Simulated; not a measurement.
# TaN: single-point calculation (part 1 of 3)

- system: TaN (4 atoms in the cell)
- method: DFT r2SCAN+U, scalar-relativistic, plane waves, PAW, Ueff = 4 eV on Ta atom 1 d; Ueff = 4 eV on Ta atom 2 d, spin-polarised

The structure derives from an entry of the Crystallography Open Database. It belongs to a series of runs on one base structure; here: random orbitals: random, high filling. Figures and captions count atoms from 1; the log counts them from 0 in places.

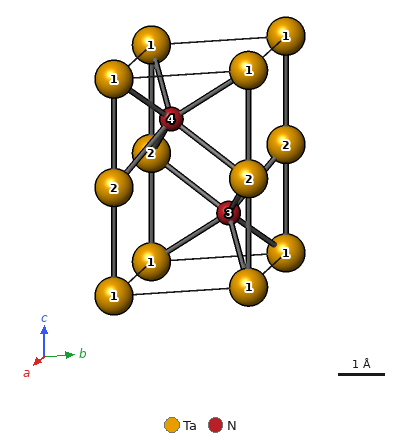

Figure 1. The structure as given in the input (ball-and-stick view of the cell of the calculation, seen slightly off an axis; atoms are numbered from 1 in the order of the input). Near neighbours in the crystal (not all of them lie inside the picture): Ta has 6 N at 2.15 Å and 2 Ta at 2.46 Å; N has 6 Ta at 2.15 Å.

## Summary

| quantity | value |
| --- | --- |
| outcome | converged |
| space group (tolerance 0.01 Å) | P6₃/mmc (194) |
| electrons treated | 36 |
| free energy | −20650.7819 eV |
| Fermi energy | 23.283 eV |
| gap on the k-point mesh | none (metallic) |
| net moment of the cell | −0.20 μB |
| integrated absolute moment | 1.04 μB |
| pressure | 63.16 GPa |
| largest force (length of the vector) | 0.250 eV/Å |
| hardware | 4 threads of Arm Neoverse V1, 24 GiB of memory available, shared host |
| wall time | 49 s (CPU time 3.2 min) |
| peak memory | 0.68 GiB |

## Notes

Warnings of the run: the typed occupations were not kept; no lower state was ruled out; the occupation matrices lower the symmetry. Spin–orbit coupling is left out, which matters for Ta.

## Input
```yaml
crystal:
  lattice:
    - [3.04800184, 0.0, 0.0]
    - [-1.52400092, 2.63964703, 0.0]
    - [0.0, 0.0, 4.91799978]
  atoms:
    - { symbol: Ta, position: [0.0, 0.0, 0.0], spin: 2.0 }
    - { symbol: Ta, position: [0.0, 0.0, 0.5], spin: -2.0 }
    - { symbol: "N", position: [0.3333333333, 0.6666666667, 0.25] }
    - { symbol: "N", position: [0.6666666667, 0.3333333333, 0.75] }
basis:
  ecutwfc: 500
  ecutrho_ratio: 4
kpoints:
  mp_grid: { grid: [7, 7, 4] }
hamiltonian:
  xc: r2scan
  hubbard:
    sites:
      - { site: 0, l: d, u_eff: 4.0, starting_ns: [{ spin: up, occupation_matrix: s0up }, { spin: down, occupation_matrix: s0down }] }
      - { site: 1, l: d, u_eff: 4.0, starting_ns: [{ spin: up, occupation_matrix: s1up }, { spin: down, occupation_matrix: s1down }] }
    occupation_matrices:
      s0up:
        matrix:
          - [0.68591, -0.14253, -0.02741, 0.40288, -0.07619]
          - [-0.14253, 0.80198, 0.18737, 0.22023, 0.16573]
          - [-0.02741, 0.18737, 0.06496, 0.05744, 0.03923]
          - [0.40288, 0.22023, 0.05744, 0.38872, 0.01484]
          - [-0.07619, 0.16573, 0.03923, 0.01484, 0.05843]
      s0down:
        matrix:
          - [0.02, 0.0, 0.0, 0.0, 0.0]
          - [0.0, 0.02, 0.0, 0.0, 0.0]
          - [0.0, 0.0, 0.02, 0.0, 0.0]
          - [0.0, 0.0, 0.0, 0.02, 0.0]
          - [0.0, 0.0, 0.0, 0.0, 0.02]
      s1up:
        matrix:
          - [0.02, 0.0, 0.0, 0.0, 0.0]
          - [0.0, 0.02, 0.0, 0.0, 0.0]
          - [0.0, 0.0, 0.02, 0.0, 0.0]
          - [0.0, 0.0, 0.0, 0.02, 0.0]
          - [0.0, 0.0, 0.0, 0.0, 0.02]
      s1down:
        matrix:
          - [0.68591, -0.14253, -0.02741, 0.40288, -0.07619]
          - [-0.14253, 0.80198, 0.18737, 0.22023, 0.16573]
          - [-0.02741, 0.18737, 0.06496, 0.05744, 0.03923]
          - [0.40288, 0.22023, 0.05744, 0.38872, 0.01484]
          - [-0.07619, 0.16573, 0.03923, 0.01484, 0.05843]
    ns_hold: until_converged
scf:
  occupations: { method: gaussian, width: 0.05 }
  lower_state_search: "off"
  max_iter: 150
output:
  forces: true
  stress: true
  eigenvalues: true
  populations: true
  hubbard: { sites: [{ site: 0, l: d }, { site: 1, l: d }] }
  write_density: true
  write_potential: true
  elf: true
  volumetric_format: npy
magnetization:
  spin_polarized: true
```

Run as:
```bash
dft run input.yaml --threads 4 --pin off --max-ram 6144MiB --backend cpu --events-out ev --progress --plain --runs-dir out
```

## What the program printed
```
Warning: crystal.symmetry: narrowed to the stabiliser of the occupation matrices — unitary ops 12 → 2, anti-unitary 12 → 0; lowered by the specified shells (site 0, l: d), (site 1, l: d); largest admitted image defect 4.4e-16, smallest excluded 3.7e-1 — at a splitting's scale: the group the occupation matrices' own texture admits
Ta: projections on atomic orbitals take those of the free atom [Kr 4d10 4f14] 5s2 5p6 5d3 6s2, of charge +0.00 (hamiltonian.pseudopotentials.projection_atoms); the dataset's partial waves leave at most 6.0e-5 of an orbital's norm unspanned inside its sphere
N: projections on atomic orbitals take those of the free atom [He] 2s2 2p3, of charge +0.00 (hamiltonian.pseudopotentials.projection_atoms); the dataset's partial waves leave at most 9.3e-9 of an orbital's norm unspanned inside its sphere
Engine: dft, aarch64-unknown-linux-gnu
Pseudopotentials: kind: paw
Pseudopotential: Ta, paw, valence charge 13, recommended cutoff 500 eV (meta_gga), Ta.paw
Pseudopotential: N, paw, valence charge 5, recommended cutoff 500 eV (meta_gga), N.paw
Functional definition: r2SCAN
  parameter k0 = 0.174
  parameter k1 = 0.065
  parameter a1 = 4.9479
  exchange = r2scan_x(k0 = k0, k1 = k1, a1 = a1)
  correlation = r2scan_c
Crystal: 4 atoms, lattice volume = 39.569 Å³
Basis set: ecut = 500 eV, 1001 PW (Γ), exchange–correlation on 96×96×144 points (64 copies of the dense FFT grid, shifted against one another)
Bands: 24, of which v1, the nominal top of the filled ones, is band 18 counted from 1 (17 counted from 0)
Symmetry: 2 space group operations
k-points: 99 of 196
Non-local potential: Ta, projectors of the file, l = 0: 3, l = 1: 2, l = 2: 2, l = 3: 1
Non-local potential: N, projectors of the file, l = 0: 2, l = 1: 2, l = 2: 1
PAW form: soft (Blöchl's): semilocal exchange-correlation on the pseudo side does not see the compensation charge
PAW frozen core: Ta, regenerated for the run's functional (the file was generated under x = pbe(κ = 0.804, μ = 0.2195149727645171), c = pbe(β = 0.06672455060314922))
PAW frozen core: N, regenerated for the run's functional (the file was generated under x = pbe(κ = 0.804, μ = 0.2195149727645171), c = pbe(β = 0.06672455060314922))
PAW one-centre angular grid: Ta, 590 points (default); XC on 160 Gauss nodes
PAW one-centre angular grid: N, 302 points (default); XC on 160 Gauss nodes
Initial density: superposition of atomic densities (chi_scale 0.1, normalization cell, long waves kept (reshape's long-wave potential 0.00 eV rms))
Starting moments: Σ|m| = 4 μB on 2 of 4 sites
Initial wavefunctions: pseudopotential atomic-orbital guess
Functional: x = r2scan, c = r2scan; τ floored in thin density (d = 2e-4 eV/Å³)
```
